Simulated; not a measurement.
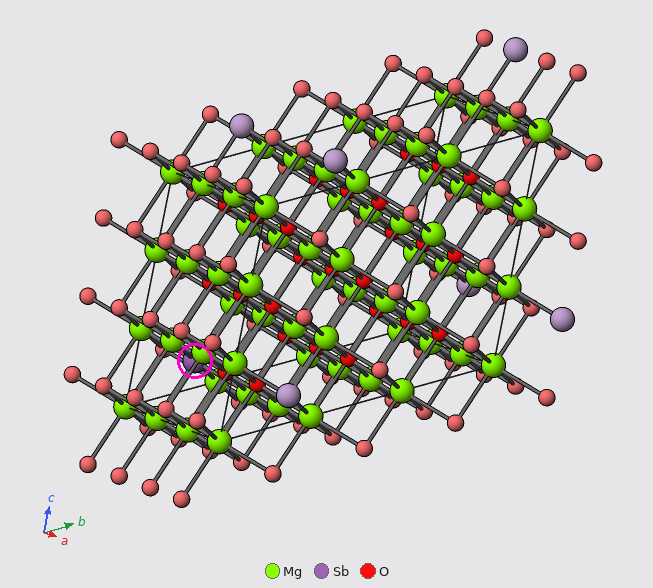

Drawn in the ball-and-stick manner and seen slightly off an axis. The simulation cell is drawn as a box. Every bond is drawn to its end, so some atoms lie outside the box, in fainter colours.

Lattice: a = 8.95 Å, b = 8.95 Å, c = 8.95 Å, α = 60.00°, β = 60.00°, γ = 60.00°.

Pairs joined by sticks: Mg–O up to 2.66 Å, Mg–Sb up to 3.64 Å (cut-off distances).

The composition is Mg27SbO26.

### What are the crystal system and the lattice centring?

Face-centred cubic.

### State the coordination numbers.

The sticks give these coordination numbers: Mg 6, Sb 6 and O 6.

The model was built from a structure as deposited in the Crystallography Open Database, repeated into a supercell with a point defect put in. Earlier steps of the study may have refined or changed the cell and positions. It was the input of a calculation with the program.

At this level of theory the cell isn't at rest (compressed, at 18 GPa and force components up to 7.6 eV/Å), so its distances can differ from those at equilibrium, the more so the softer the solid.

Run time: the run behind this (54 atoms in its input) needed 81 s (wall time) on one thread of Arm Neoverse V2. The command was `dft run input.yaml --threads 1 --pin off --max-ram 3072MiB --backend cpu --events-out ev --progress --plain --runs-dir out`. The host was shared, so the time is rough. The program was a development build.
